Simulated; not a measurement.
# Single-point calculation, with input and output: TaSeS (part 3 of 3)

Continued. System: TaSeS (P3m1, 3 atoms in the cell). Method: DFT PBE+U+J, scalar-relativistic, plane waves, PAW, U = 5 eV, J = 0.9 eV on Ta atom 3 d, spin-polarised; cutoff 420 eV, 6×6×3 k-mesh, Gaussian smearing of 0.05 eV, collinear spins. The structure derives from a Materials Project entry. It belongs to a series of runs on one base structure; here: natural orbitals of the symmetric run, filled by rank.

Geometry of the input (Å; fractional positions):
```
3.4333  0.0000  0.0000
-1.7167  2.9733  0.0000
0.0000  0.0000  6.4000
S  0.3333  0.6667  0.2455
Se 0.6667  0.3333  0.7439
Ta 0.0000  0.0000  0.0106
```

Output, continued
```
  k-point 0 ↑: bands = ["-58.9140", "-37.2179", "-37.2179", "-37.2111", "-37.2111", "-37.2103", "-25.4410", "-25.4119", "-25.4119", "-4.3185", "-2.7553", "3.6642", "6.9555", "6.9556", "8.8466", "9.4795", "9.4797", "9.9208", "10.2336", "10.2336", "14.3097", "14.3097"]
  k-point 1 ↑: bands = ["-58.9140", "-37.2179", "-37.2179", "-37.2111", "-37.2111", "-37.2103", "-25.4410", "-25.4119", "-25.4119", "-4.1880", "-2.9856", "4.2578", "6.9702", "6.9703", "7.4462", "9.4713", "9.4715", "10.1600", "10.1600", "10.5628", "14.4954", "14.4954"]
  k-point 2 ↑: bands = ["-58.9116", "-37.2180", "-37.2176", "-37.2113", "-37.2108", "-37.2099", "-25.4670", "-25.4304", "-25.4247", "-3.9430", "-2.6680", "4.1444", "6.1743", "7.1198", "7.6036", "8.6676", "8.9678", "9.5102", "10.7640", "11.0016", "13.9085", "14.3167"]
  k-point 33 ↓: bands = ["-58.5185", "-37.2422", "-37.2407", "-37.2293", "-37.2289", "-37.2190", "-25.0764", "-24.9680", "-24.8016", "-2.6332", "-2.4339", "4.8444", "5.6292", "6.5363", "6.9243", "7.4417", "7.7277", "11.8035", "13.1325", "13.9115", "14.7421", "15.8084"]
Occupation matrices written to [file]
--- Löwdin populations: 3 sites ---
  site symbol       q [e]    m [muB]
     0      S      6.3004    -0.0821
     1     Se     16.2208    -0.1650
     2     Ta     12.2916     1.2172
  spilling = 0.005346 (of n_electrons = 35.000000)
--- Occupation matrices: 1 shell (run DFT+U table (all-electron-ortho-atomic); ε = 2.33e-3) ---
  Ta2 d_5D: site group C3v (3m)
  Ta2 d_5D up     Tr n = 2.4508  λ = 0.392 0.392 0.500 0.583 0.584  [2× x2-y2 0.31 E(1.00) | z2 1.00 A1(1.00) | 2× yz 0.31 E(1.00)]
  Ta2 d_5D dn     Tr n = 1.2588  λ = 0.146 0.155 0.155 0.401 0.401  [z2 1.00 A1(1.00) | 2× x2-y2 0.33 E(1.00) | 2× yz 0.33 E(1.00)]
  specified occupation → Ta2 d_5D up: matrix, ‖Δ‖_F = 0.9869, Tr Δ = -1.4008, displaced = 1.0869, d_λ = 0.9869; orbital distance = 0.7071
  specified occupation → Ta2 d_5D dn: matrix, ‖Δ‖_F = 0.5856, Tr Δ = -1.1588, displaced = 0.5794, d_λ = 0.5856; orbital distance = 0.0000
  Tr n, λ and their labels are of the run-group-symmetrised matrices; stabiliser: 6 of 12 elements of G0×{1,Θ} (closed), max defect 9.0e-5 at τ = 4.9e-4
```

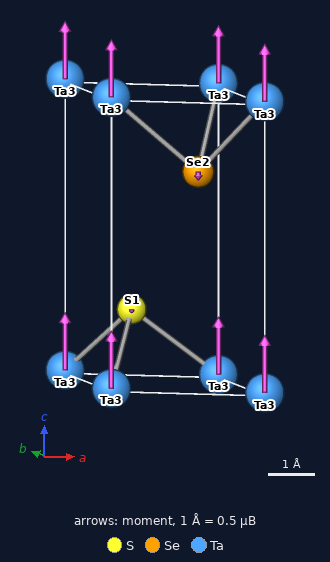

*Magnetic moments of the sites as pink arrows (ball-and-stick view of the cell of the calculation, seen slightly off an axis; atoms are numbered from 1 in the order of the input); small moments hardly show. The run is collinear, so the axis drawn is arbitrary.*

Site moments: Ta3 (0.64 μB); Se2 (−0.10 μB). They are counted near the atoms and needn't add up to the moment of the cell.

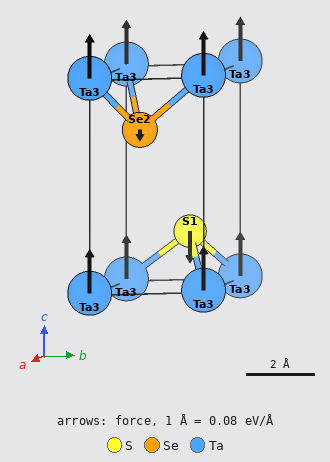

*Forces on the atoms as black arrows (ball-and-stick view of the cell of the calculation, seen slightly off an axis; atoms are numbered from 1 in the order of the input).*

The largest act on Ta3 (0.11 eV/Å); S1 (0.08 eV/Å). The geometry is not a stationary point of this energy.

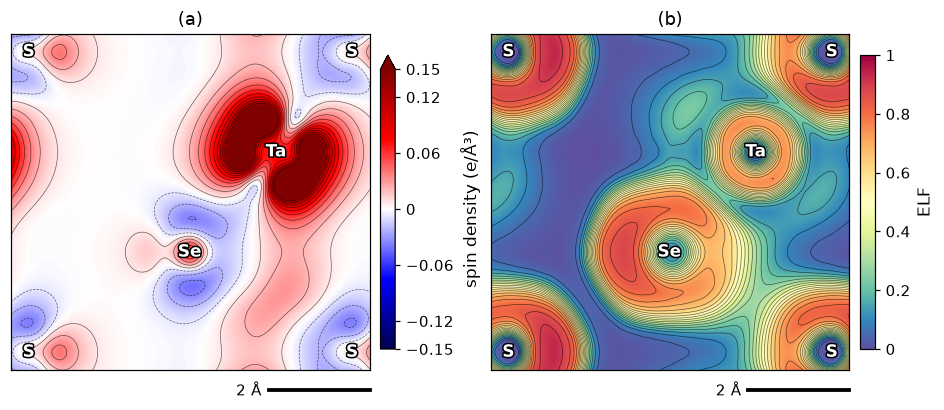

*(a) magnetisation density (up minus down); (b) electron localisation function on the (110) plane of the conventional cell.*

The section cuts through S, Se and Ta sites. Ta–S (2.49 Å): the ELF is about 0.45 at the midpoint (a polar contact without a shared pair, in a metal). Ta–Se (2.62 Å): the ELF is about 0.50 at the midpoint; no shared pair; the contact is polar. The strong features right at Ta lie inside the PAW spheres (semicore, d or f shells) and say nothing about bonding. The cell of the calculation (3 atoms) carries 1.0 μB net. The plotted fields are those of the smooth pseudo-waves, so they aren't physical inside the PAW spheres.

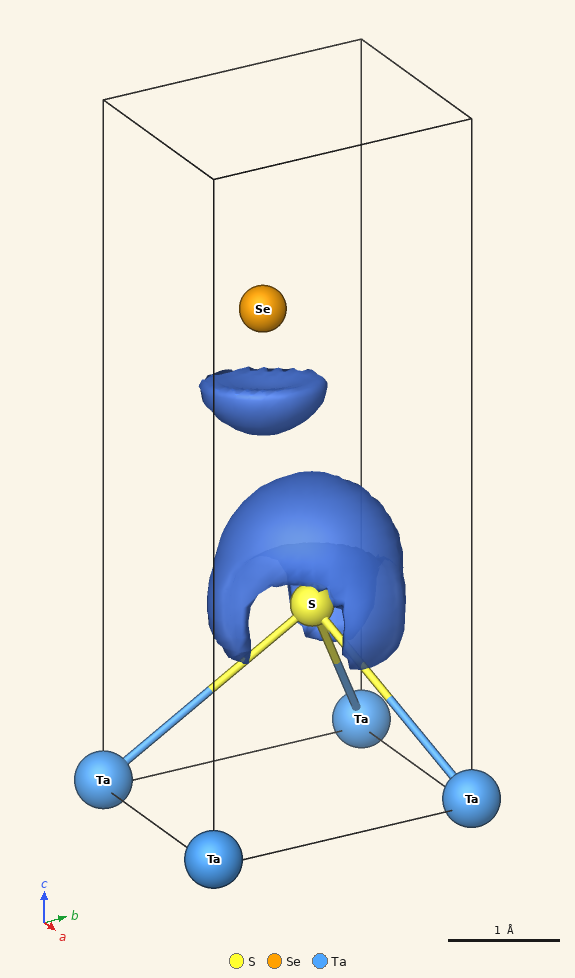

*Isosurface of the electron localisation function at 0.85 (blue), seen slightly off an axis. Only the valence region is drawn (cores and ρ < 0.01 e/Å³ removed). Sticks mark near contacts. The outline is the cell set on symmetry axes.*

Profiles from the grid: Ta–S (2.49 Å): the ELF is about 0.45 at the midpoint (a polar contact without a shared pair, in a metal). Ta–Se (2.62 Å): the ELF is about 0.50 at the midpoint; a polar contact without a shared pair, in a metal.

Results in brief

```tsv
quantity	value
outcome	converged
space group (tolerance 0.01 Å)	P3m1 (156)
electrons treated	35
free energy	−16301.4602 eV
Fermi energy	10.639 eV
gap on the k-point mesh	none (metallic)
net moment of the cell	1.00 μB
integrated absolute moment	1.40 μB
pressure	4.49 GPa
largest force (length of the vector)	0.106 eV/Å
wall time	40 s (CPU time 78 s)
peak memory	0.47 GiB
```

Notes

Warnings of the run: the typed occupations were not kept; the occupation matrices lower the symmetry. Spin–orbit coupling is left out, which matters for Ta.

Hardware used: 2 threads of Arm Neoverse N1. The host was shared with other jobs. The program was a development build.
